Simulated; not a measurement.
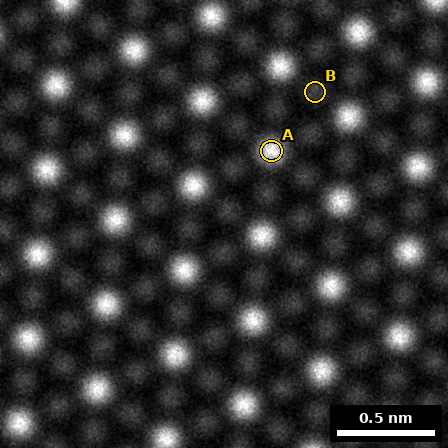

iDPC-like image of Cs₂NaYCl₆ (Fm-3m, No. 225) along [111]. Simulated as the projected potential of neutral atoms (B = 0.3 Å²) blurred by a 0.98 Å probe, the thin-sample limit of integrated differential phase contrast. Shot noise was added. Structure: coordinates from a relaxation with DFT, PAW plane waves, r2scan.

```xyz
40
Lattice="10.7490 0.0000 0.0000 0.0000 10.7490 0.0000 0.0000 0.0000 10.7490" Properties=species:S:1:pos:R:3 pbc="T T T"
Cs    2.6872    8.0617    8.0617
Cs    2.6872    2.6872    8.0617
Y     0.0000    0.0000    0.0000
Cl    2.6286    0.0000    0.0000
Cl    5.3745    8.0030    0.0000
Cl    8.1204    0.0000    0.0000
Cl    5.3745    2.7459    0.0000
Cl    5.3745    0.0000    8.0030
Cl    0.0000    0.0000    8.1204
Na    5.3745    0.0000    0.0000
Cs    2.6872    2.6872    2.6872
Cs    2.6872    8.0617    2.6872
Y     0.0000    5.3745    5.3745
Cl    2.6286    5.3745    5.3745
Cl    5.3745    2.6286    5.3745
Cl    8.1204    5.3745    5.3745
Cl    5.3745    8.1204    5.3745
Cl    5.3745    5.3745    2.6286
Cl    0.0000    5.3745    2.7459
Na    5.3745    5.3745    5.3745
Cs    8.0617    8.0617    2.6872
Cs    8.0617    2.6872    2.6872
Y     5.3745    0.0000    5.3745
Cl    8.0030    0.0000    5.3745
Cl    0.0000    8.0030    5.3745
Cl    2.7459    0.0000    5.3745
Cl    0.0000    2.7459    5.3745
Cl    0.0000    0.0000    2.6286
Cl    5.3745    0.0000    2.7459
Na    0.0000    0.0000    5.3745
Cs    8.0617    2.6872    8.0617
Cs    8.0617    8.0617    8.0617
Y     5.3745    5.3745    0.0000
Cl    8.0030    5.3745    0.0000
Cl    0.0000    2.6286    0.0000
Cl    2.7459    5.3745    0.0000
Cl    0.0000    8.1204    0.0000
Cl    0.0000    5.3745    8.0030
Cl    5.3745    5.3745    8.1204
Na    0.0000    5.3745    0.0000
```

### Assign the marked columns.

A: 2 Cs + Y + Na (2 Cs, 1 Y and 1 Na per 18.62 Å along the beam; the brightest kind). B: Cl (2 Cl per 18.62 Å along the beam; about 25 % of the brightest peak). Brightness is counted from the darkest point of the image.

The run behind this (10 atoms in its input) took 90 s of wall time on 2 threads of Arm Neoverse V1. Command: `dft run input.yaml --threads 2 --pin off --max-ram 3584MiB --backend cpu --events-out ev --progress --plain --runs-dir out`. The host was shared, so the time is rough. The program was a development build.
